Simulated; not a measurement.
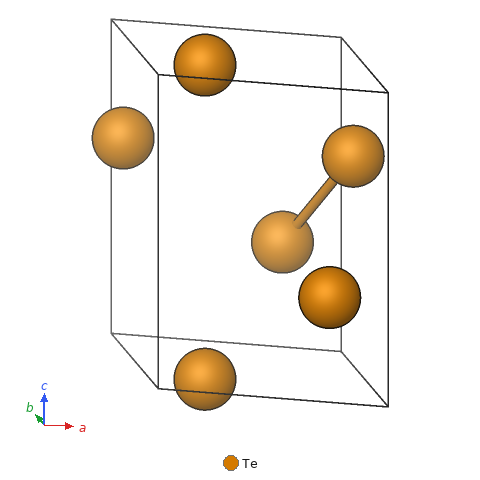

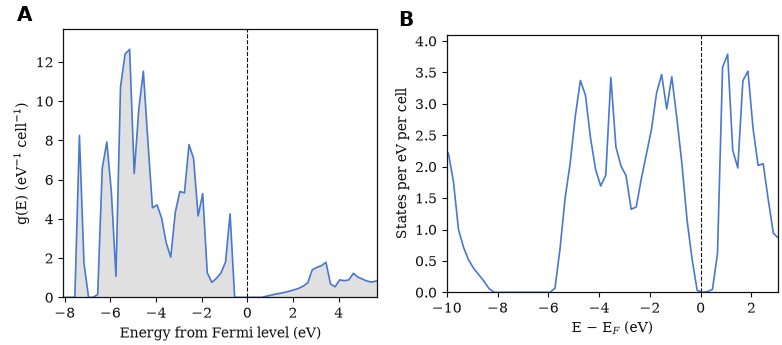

The first picture shows a structure, the second two computed total densities of states of different materials (energies from the Fermi level, put mid-gap where there is a gap). The structure was calculated with DFT, PBE, PAW with the program's default frozen-core files, scalar-relativistic, no spin polarisation.

Which plot belongs to the structure shown?

Answer. B. The structure is Te, space group P3_121, 3 atoms in the cell, and the calculation gives a gap of 0.1 eV. The other plot: A is HgF, space group I4/mmm, 4 atoms in the cell (PBE, gap 1.4 eV).

Of two timed runs behind this, the shorter took 35 s of wall time and the longer 40 s, on one thread of Arm Neoverse V2 or Intel Xeon Platinum 8488C (Sapphire Rapids). Shared hosts; development build.
